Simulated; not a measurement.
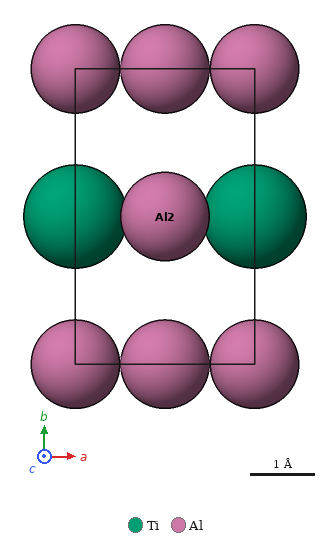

The input geometry of run 1 (spheres-only view of the cell of the calculation, along the c axis; atoms are numbered from 1 in the order of the input).

**What a change does: single-point calculation on TiAl3**

System: TiAl3 (Pmm2, 4 atoms in the cell).
Method of run 1: DFT LDA, scalar-relativistic, plane waves, PAW, no spin polarisation.

The structure derives from a Materials Project entry. Text and figures count atoms from 1; the logs count them from 0 in places.

### Input, run 1
```yaml
crystal:
  lattice:
    - [2.839677, 0.0, 0.0]
    - [0.0, 4.681264, 0.0]
    - [0.0, 0.0, 4.900742]
  atoms:
    - { symbol: Ti, position: [0.0, 0.5, 0.165916] }
    - { symbol: Al, position: [0.5, 0.5, 0.667271] }
    - { symbol: Al, position: [0.5, 0.0, 0.330912] }
    - { symbol: Al, position: [0.0, 0.0, 0.8359] }
basis:
  ecutwfc: 420
kpoints:
  mp_grid: { grid: [14, 10, 10] }
hamiltonian:
  xc: lda
scf:
  occupations: { method: gaussian, width: 0.1 }
output:
  forces: true
  stress: true
  eigenvalues: true
```

Launched with:
```bash
dft run input.yaml --threads 1 --pin off --max-ram 2560MiB --backend cpu --events-out ev --progress --plain --runs-dir out
```

Hardware: 1 thread of Intel Xeon @ 2.70GHz, 189 GiB of memory available, shared host.

### Output, shortened to warnings, some set-up lines, iterations and results (run 1)
```
Basis set: ecut = 420 eV, 1279 PW (Γ)
Symmetry: 4 space group operations
k-points: 288 of 1400 (time reversal used)
Initial density: superposition of atomic densities (neutral atoms: chi_scale 0, normalization atom), corrected by the library's trained network
[...]
SCF iter   1: F=—  HF=-3989.896727 eV  |F-HF|=—  |Δ(HF+E_count)|=         —  Δρ=5.00e-3  dr2=2.55e-2  ethr=1.77e-3  ⟨swp⟩=5.7  Hψ=25379  notcnv=0
SCF iter   2: F=—  HF=-3989.892993 eV  |F-HF|=—  |Δ(HF+E_count)|=   3.73e-3  Δρ=3.01e-3  dr2=8.62e-3  ethr=1.22e-4  ⟨swp⟩=1.0  Hψ=6625  notcnv=0
SCF iter   3: F=—  HF=-3989.890930 eV  |F-HF|=—  |Δ(HF+E_count)|=   2.06e-3  Δρ=3.53e-4  dr2=1.11e-4  ethr=4.10e-5  ⟨swp⟩=2.3  Hψ=5912  notcnv=0
SCF iter   4: F=—  HF=-3989.890891 eV  |F-HF|=—  |Δ(HF+E_count)|=   3.90e-5  Δρ=8.79e-5  dr2=6.58e-6  ethr=5.28e-7  ⟨swp⟩=2.4  Hψ=5967  notcnv=0
SCF iter   5: F=—  HF=-3989.890886 eV  |F-HF|=—  |Δ(HF+E_count)|=   4.54e-6  Δρ=1.81e-5  dr2=1.87e-7  ethr=3.13e-8  ⟨swp⟩=2.3  Hψ=6098  notcnv=0
SCF iter   6: F=-3989.890886 eV  HF=-3989.890886 eV  |F-HF|=9.05e-9  |Δ(HF+E_count)|=   7.23e-8  Δρ=4.29e-6  dr2=1.09e-8  ethr=4.76e-10  ⟨swp⟩=5.3  Hψ=18694  notcnv=0
SCF 1 converged in 6 iterations: F = -3989.890886 eV  dr2 = 1.09e-8
SCF converged after 6 iterations
Free energy (F): -3989.890886 eV
Harris-Foulkes:  -3989.890886 eV  (|F-HF|=9.05e-9)
Internal energy: -3989.876805 eV  (E = F + TS)
E sigma→0 (E₀):  -3989.883846 eV
Entropy (-TS):   -0.014081 eV (-3.520 meV/atom)
Fermi energy:    9.094631 eV
--- Per-component energies (eV) ---
  E_band       = -159.434160
  E_kinetic    = 341.958553
  E_local      = -1297.656172  (includes V_loc(G=0)·N_el)
  E_nonlocal   = 45.715430
  E_hartree    = 572.447740
  E_xc         = -215.063192
  E_vxc        = -210.034736  (∫ρ·V_xc dr)
  E_paw        = -2329.353006  (= ΣΔE_a)
  E_vpaw       = -184.315825  (= ΣTr[D̂ρ^β])
  E_aug_tail   = 0.000089  (compensation charges beyond the density's cutoff)
  E_ewald      = -1108.419348
  E_core_change = 0.493100  (= ΣΔE_core)
  E_smearing   = -0.014081  (= −TS)
  E_closure    = 0.000000  (closes the sum)
  Σ components = -3989.890886   (vs F -3989.890886, Δ=0.00e0)
--- Forces (eV/Å), atoms counted from 1 ---
  atom   1  Ti     0.00000000     0.00000000    -0.06269740
  atom   2  Al     0.00000000     0.00000000     0.01098097
  atom   3  Al     0.00000000     0.00000000    -0.03673247
  atom   4  Al     0.00000000     0.00000000     0.08843113
  max |Σ_I F_I| component: 1.78e-5 eV/Å
--- Stress (GPa, compression-positive) ---
       -6.470535       0.000000       0.000000
        0.000000      -4.326622       0.000000
        0.000000       0.000000      -4.487220
  P = ⅓ Tr σ = -5.0948 GPa (-50.948 kbar)
```

Run 2 used a changed input.

### The two runs side by side

| quantity | run 1 | run 2 |
| --- | --- | --- |
| outcome | converged | converged |
| free energy per atom (eV) | −997.4727 | −1012.1279 |
| energy per atom, smearing taken to zero (eV) | −997.4710 | −1012.1261 |
| gap on the mesh (eV) | 0.00 | 0.00 |
| pressure (GPa) | −5.09 | −2.44 |
| largest force (eV/Å) | 0.088 | 0.048 |
| SCF iterations | 6 | 6 |
| irreducible k-points | 288 | 288 |
| plane waves at Γ | 1279 | 1279 |
| wall time (shared host) | 28 s | 27 s |

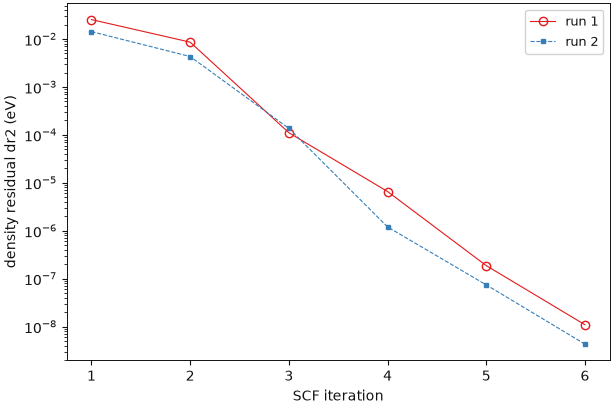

Convergence of the two runs: density residual dr2 against the SCF iteration. Run 1 takes 6 iterations in all, and run 2 takes 6.

What was changed in the input?

The change (lines with − go, lines with + come):
```diff
-  xc: lda
+  xc: pbesol
```

The total energies belong to different methods, so their difference says nothing on which is more stable or more accurate. The pressure goes from −5.09 to −2.44 GPa. The largest force goes from 0.088 to 0.048 eV/Å. The functional changes from LDA to PBEsol. Along LDA, PBEsol, PBE and RPBE the binding weakens and the preferred volume grows, so the same cell is under more pressure with the later ones. The number of SCF iterations is the same.

### Output, shortened to warnings, some set-up lines, iterations and results (run 2)
```
Basis set: ecut = 420 eV, 1279 PW (Γ), exchange–correlation on 40×64×72 points (8 copies of the dense FFT grid, shifted against one another)
Symmetry: 4 space group operations
k-points: 288 of 1400 (time reversal used)
Initial density: superposition of atomic densities (neutral atoms: chi_scale 0, normalization atom), corrected by the library's trained network
[...]
SCF iter   1: F=—  HF=-4048.515045 eV  |F-HF|=—  |Δ(HF+E_count)|=         —  Δρ=4.11e-3  dr2=1.43e-2  ethr=1.77e-3  ⟨swp⟩=5.7  Hψ=25294  notcnv=0
SCF iter   2: F=—  HF=-4048.512486 eV  |F-HF|=—  |Δ(HF+E_count)|=   2.56e-3  Δρ=2.06e-3  dr2=4.32e-3  ethr=6.82e-5  ⟨swp⟩=1.0  Hψ=6625  notcnv=0
SCF iter   3: F=—  HF=-4048.511464 eV  |F-HF|=—  |Δ(HF+E_count)|=   1.02e-3  Δρ=3.18e-4  dr2=1.37e-4  ethr=2.06e-5  ⟨swp⟩=2.2  Hψ=5708  notcnv=0
SCF iter   4: F=—  HF=-4048.511431 eV  |F-HF|=—  |Δ(HF+E_count)|=   3.24e-5  Δρ=4.49e-5  dr2=1.20e-6  ethr=6.50e-7  ⟨swp⟩=2.1  Hψ=5808  notcnv=0
SCF iter   5: F=—  HF=-4048.511409 eV  |F-HF|=—  |Δ(HF+E_count)|=   2.22e-5  Δρ=1.14e-5  dr2=7.41e-8  ethr=5.71e-9  ⟨swp⟩=2.0  Hψ=6263  notcnv=0
SCF iter   6: F=-4048.511409 eV  HF=-4048.511409 eV  |F-HF|=3.01e-9  |Δ(HF+E_count)|=   2.33e-8  Δρ=2.96e-6  dr2=4.30e-9  ethr=3.53e-10  ⟨swp⟩=2.4  Hψ=16091  notcnv=0
SCF 1 converged in 6 iterations: F = -4048.511409 eV  dr2 = 4.30e-9
SCF converged after 6 iterations
Free energy (F): -4048.511409 eV
Harris-Foulkes:  -4048.511409 eV  (|F-HF|=3.01e-9)
Internal energy: -4048.497342 eV  (E = F + TS)
E sigma→0 (E₀):  -4048.504376 eV
Entropy (-TS):   -0.014067 eV (-3.517 meV/atom)
Fermi energy:    9.260585 eV
--- Per-component energies (eV) ---
  E_band       = -157.792050
  E_kinetic    = 341.920080
  E_local      = -1292.355317  (includes V_loc(G=0)·N_el)
  E_nonlocal   = 41.303360
  E_hartree    = 571.510539
  E_xc         = -215.412688
  E_vxc        = -209.627570  (∫ρ·V_xc dr)
  E_paw        = -2387.240878  (= ΣΔE_a)
  E_vpaw       = -182.054838  (= ΣTr[D̂ρ^β])
  E_aug_tail   = 0.000108  (compensation charges beyond the density's cutoff)
  E_ewald      = -1108.419348
  E_core_change = 0.196801  (= ΣΔE_core)
  E_smearing   = -0.014067  (= −TS)
  E_closure    = -0.000000  (closes the sum)
  Σ components = -4048.511409   (vs F -4048.511409, Δ=0.00e0)
--- Forces (eV/Å), atoms counted from 1 ---
  atom   1  Ti     0.00000000     0.00000000    -0.04744096
  atom   2  Al     0.00000000     0.00000000     0.00132979
  atom   3  Al     0.00000000     0.00000000    -0.00142645
  atom   4  Al     0.00000000     0.00000000     0.04751451
  max |Σ_I F_I| component: 2.31e-5 eV/Å
--- Stress (GPa, compression-positive) ---
       -3.775708       0.000000       0.000000
        0.000000      -1.801393       0.000000
        0.000000       0.000000      -1.753385
  P = ⅓ Tr σ = -2.4435 GPa (-24.435 kbar)
```

For run 1: The cell is under a tension of 5.1 GPa at this level, so it is not at its volume of zero pressure.
